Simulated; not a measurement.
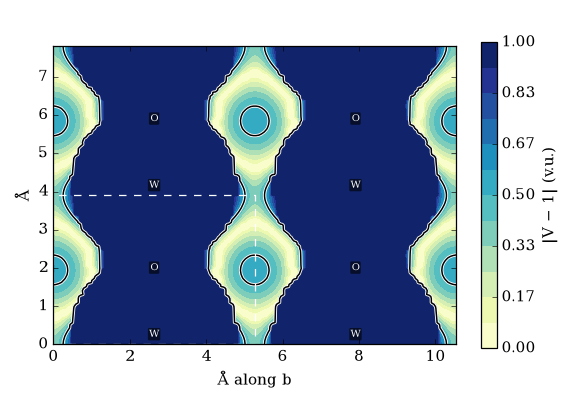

Bond-valence mismatch |V − 1| for Li+ in WO₃ (P4/nmm, No. 129) on the section x = 0.000 (parallel to b and c; the dashed line is one cell); the black line is the 0.5 v.u. contour, and values above the scale's top are cut off.

At each point the valence sum V of a Li+ ion is computed from the anions within 5 Å (s = exp((R0 − d)/b), R0 fitted to published crystal structures with b = 0.37 Å; R0: Li+–O 1.449 Å). Points too close to the other cations are excluded (2.1 Å from W). Li+ is a guest here, not part of the formula. This is an empirical screen for pathways, not an energy calculation.

Source of the atomic positions: the geometry relaxed (final pressure about 5 GPa) with the program, DFT, PAW plane waves, r2scan.

Space group P4/nmm:1 (No. 129). a = 5.270 Å, b = 5.270 Å, c = 3.901 Å, α = 90.00°, β = 90.00°, γ = 90.00°
| atom | site | symmetry | x | y | z |
| --- | --- | --- | --- | --- | --- |
| O | 2c | 4mm | 0.5000 | 0.0000 | 0.4845 |
| W | 2c | 4mm | 0.5000 | 0.0000 | 0.9310 |
| O | 4d | ..2/m | 0.2500 | 0.7500 | 0.0000 |

Q: In the whole crystal, how are the regions below 0.5 v.u. connected?

A: The regions form a three-dimensional network.

Q: At which mismatch do paths open?

A: From a mismatch of about 0.25 v.u. the regions form a two-dimensional network in layers parallel to (001). From a mismatch of about 0.35 v.u. the regions form a three-dimensional network. These are grid estimates, good to about 0.1 v.u.

Timing: the run behind this (8 atoms in its input) took 5.8 min (wall time) on 2 threads (processor not recorded). Launch command: `dft run input.yaml --threads 2 --pin off --max-ram 4096MiB --backend cpu --events-out ev --progress --plain --runs-dir out`. The program was a development build.
